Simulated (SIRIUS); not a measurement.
## A series of single points on TiO

System: TiO (P-6m2, 2 atoms in the cell).
Method: Kohn-Sham DFT of a periodic cell, PBEsol, dojo-sr-pbesol-0.4.1-standard, no spin polarisation (SIRIUS 7.12.0).

The 7 runs differ only in the geometry, by an even scaling of the cell at fixed fractional positions. The structure derives from an entry of the Crystallography Open Database.

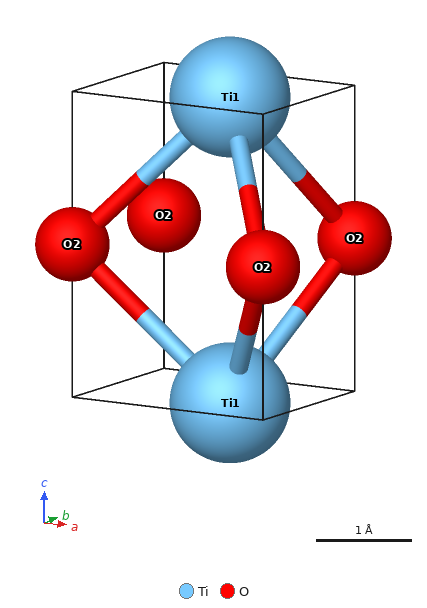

Figure 1. The structure of run 4 (ball-and-stick view of the cell of the calculation, seen slightly off an axis; atoms are numbered from 1 in the order of the input).

### Input of run 4
```
{
  "control": {
    "processing_unit": "cpu",
    "verbosity": 2,
    "num_bands_to_print": 16,
    "print_forces": true,
    "print_stress": true
  },
  "parameters": {
    "electronic_structure_method": "pseudopotential",
    "xc_functionals": ["XC_GGA_X_PBE_SOL", "XC_GGA_C_PBE_SOL"],
    "gk_cutoff": 9.2,
    "pw_cutoff": 18.4,
    "ngridk": [10, 10, 8],
    "shiftk": [0, 0, 0],
    "smearing": "fermi_dirac",
    "smearing_width": 0.0018374661,
    "num_bands": 16,
    "num_mag_dims": 0,
    "num_dft_iter": 100,
    "energy_tol": 1e-08,
    "density_tol": 1e-06
  },
  "iterative_solver": {
    "type": "davidson",
    "min_tolerance": 1e-10
  },
  "mixer": {
    "type": "anderson",
    "beta": 0.7,
    "max_history": 8
  },
  "settings": {
    "tol_ne": 1e-10,
    "pseudo_grid_cutoff": 6.5
  },
  "unit_cell": {
    "lattice_vectors": [
      [5.727759883741, 0.0, 0.0],
      [-2.86387994187, 4.960385566152, 0.0],
      [0.0, 0.0, 6.118366273701]
    ],
    "atom_coordinate_units": "lattice",
    "atom_types": ["Ti", "O"],
    "atom_files": {
      "O": "O.json",
      "Ti": "Ti.json"
    },
    "atoms": {
      "Ti": [
        [0.6666666667, 0.3333333333, 0.0]
      ],
      "O": [
        [0.0, 0.0, 0.5]
      ]
    }
  }
}
```

Command:
```bash
upf_to_json O.upf
upf_to_json Ti.upf
OMP_NUM_THREADS=1 sirius.scf --input=sirius.json --output=out.json --task=0
```

Run 2 differs from it as follows:
```diff
-      [5.727759883741, 0.0, 0.0],
-      [-2.86387994187, 4.960385566152, 0.0],
-      [0.0, 0.0, 6.118366273701]
+      [5.650348233624, 0.0, 0.0],
+      [-2.825174116907, 4.893345110575, 0.0],
+      [0.0, 0.0, 6.035675511706]
```

### Results, with one run withheld

| run | volume per atom (Å³) | free energy per atom, from the lowest run given (meV) | pressure (GPa) | gap on the mesh (eV) |
| --- | --- | --- | --- | --- |
| 1 | 12.107 | 0.00 | −37.53 | 0.00 |
| 2 | 12.365 | ? | ? | ? |
| 3 | 12.622 | 124.39 | −39.76 | 0.02 |
| 4 | 12.880 | 188.96 | −40.59 | 0.03 |
| 5 | 13.137 | 254.73 | −41.26 | 0.04 |
| 6 | 13.395 | 321.45 | −41.78 | 0.05 |
| 7 | 13.653 | 388.91 | −42.18 | 0.05 |

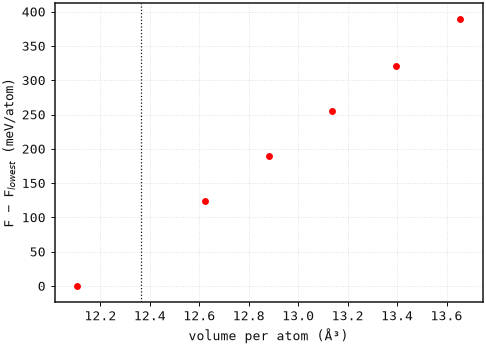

Figure 2. Free energy per atom of the runs given; the dotted line marks run 2.

Estimate the energy of run 2 from the others.

A cubic polynomial in V^(−2/3) (the Birch–Murnaghan form), fitted to the 6 runs given, misses them by at most 0.09 meV per atom. With x = V^(−2/3) − 0.18135 Å⁻², it reads F = 206.47 − 27250 x + 2.8253e+05 x² + 8.2113e+05 x³ (meV per atom). At run 2 it gives 61.38 meV per atom, and the run itself gives 61.30. The slope of the fit gives a pressure −dF/dV of −38.72 GPa there, and the run prints −38.75 GPa. The fit has no minimum inside this range. The gap on the mesh goes, without turning, from 0.00 eV in run 1 to 0.05 eV in run 7; run 2 has 0.01 eV. These are gaps of this functional on this mesh, which can miss the band edges; they aren't the measured gap.

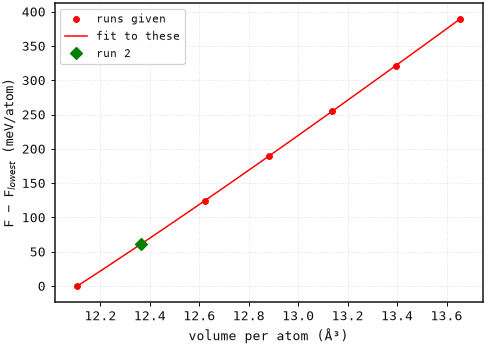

Figure 3. The fit and the withheld run.

### Some lines of the output (run 2)
```
[...]
[find] band gap (eV)                  :       0.00760949
[find] Efermi                         :       0.45456995
[find] Total energy                   :     -75.86026098 (Ha),    -151.72052197 (Ry)
[find] Free energy (E-TS)             :     -75.86029231 (Ha),    -151.72058462 (Ry)
[find] band gap (eV)                  :       0.00736889
[find] Efermi                         :       0.45453813
[find] Total energy                   :     -75.86026098 (Ha),    -151.72052196 (Ry)
[find] Free energy (E-TS)             :     -75.86029231 (Ha),    -151.72058463 (Ry)
[find] band gap (eV)                  :       0.00733076
[find] Efermi                         :       0.45453409
[find] band gap (eV)                  :       0.00733313
[find] Efermi                         :       0.45453506
[find] band gap (eV)                  :       0.00733305
[find] Efermi                         :       0.45453526
```

Cost: 7 timed runs behind this (PBEsol single point; inputs of 2 atoms) took 46 to 91 s of wall time each (median 58 s), on one thread of Intel Xeon Platinum 8375C (Ice Lake). The hosts were shared with other jobs, which can slow a run.
